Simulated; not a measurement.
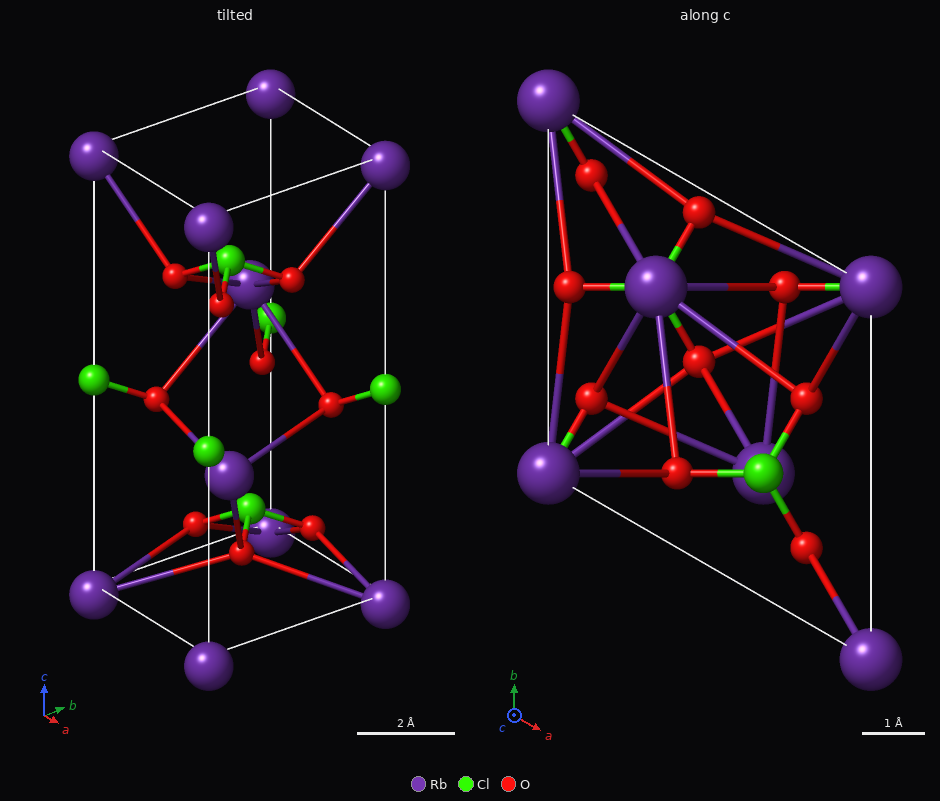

Figure: ball-and-stick view slightly off an axis and along the c axis. The edges of the conventional unit cell are marked.

RbClO3, space group R3m (No. 160), a = 6.065 Å, b = 6.065 Å, c = 9.397 Å, α = 90.00°, β = 90.00°, γ = 120.00°. Origin of the cell: a structure as deposited in the Crystallography Open Database. Earlier steps of the study may have refined or changed the cell and positions. It went into a calculation with the program.

This one geometry was computed with an electronic-structure code (DFT, plane waves, PAW) at four levels of theory: LDA, PBE with spin-orbit coupling, r2SCAN and PBE.

Q: Which level gives the highest pressure at this volume, and what does that say about its equilibrium volume?

A: Highest: PBE with spin-orbit coupling (0.0 GPa) and PBE (0.0 GPa), which points to the largest equilibrium volume. Lowest, with the smallest volume: LDA (-4.5 GPa). Levels within 0.5 GPa of each other can't be told apart.

Q: How does the band gap change with the level of theory?

A: LDA: a gap of 5.19 eV, direct; PBE with spin-orbit coupling: a gap of 5.30 eV, direct; PBE: a gap of 5.32 eV, direct; r2SCAN: a gap of 5.76 eV, direct.

Q: Collect the results in a table.

A:
| level | cutoff (eV) | k-mesh of the run's cell | gap (eV) | pressure (GPa) |
| --- | --- | --- | --- | --- |
| LDA | 420 | 6×6×6 | 5.19 | -4.5 |
| PBE with spin-orbit coupling | 420 | 6×6×6 | 5.30 | 0.0 |
| r2SCAN | 500 | 6×6×6 | 5.76 | -2.9 |
| PBE | 420 | 6×6×6 | 5.32 | 0.0 |

Gaps are taken on the k-mesh, the band path or extra points of each run.

Wall times with 5 atoms in the input: PBE single point with spin-orbit coupling, 43 s; PBE single point, 45 s; LDA single point, 49 s; r2SCAN single point, 65 s. They ran on one thread of Intel Xeon 6975P-C (Granite Rapids). Launch command: `dft run input.yaml --threads 1 --pin off --max-ram 2560MiB --backend cpu --events-out ev --progress --plain --runs-dir out`. This isn't a like-for-like benchmark. The hosts were shared, so the times are rough. The program was a development build.
